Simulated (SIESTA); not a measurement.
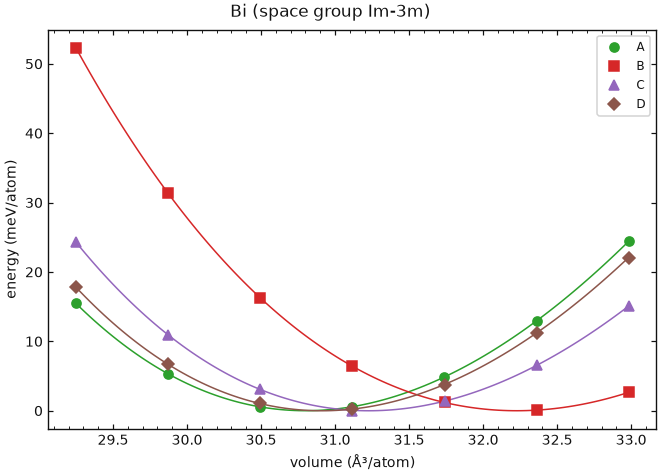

The plot gives the computed energy against volume, with one curve for each functional, for Bi (space group Im-3m). The labels are replaced by letters. In alphabetical order the cases are: AM05; BLYP + D3(BJ); PBE; PBE + D3(BJ).

Method: DFT in numerical atomic orbitals with pseudopotentials, no spin polarisation; energies at scaled volumes of the given cell, shape and fractions fixed, counted from the fit's minimum, third-order Birch-Murnaghan fit (SIESTA 5.4.2). All runs: no spin polarisation.

```tsv
setting	value
k mesh	9×9×9
occupations	Fermi–Dirac
smearing width	0.05 eV
```

**Which letter stands for which functional?**

A: AM05; B: PBE; C: BLYP + D3(BJ); D: PBE + D3(BJ).

Note: mulliken charges of long orbitals (PBE, BLYP + D3(BJ), PBE + D3(BJ)); spin-orbit coupling left out, heavy elements.

Time and hardware: 25 timed runs behind this took 13 s to 1.8 min of wall time each (median 15 s), on one thread of Arm Neoverse V1. The hosts were shared, so the times are rough.
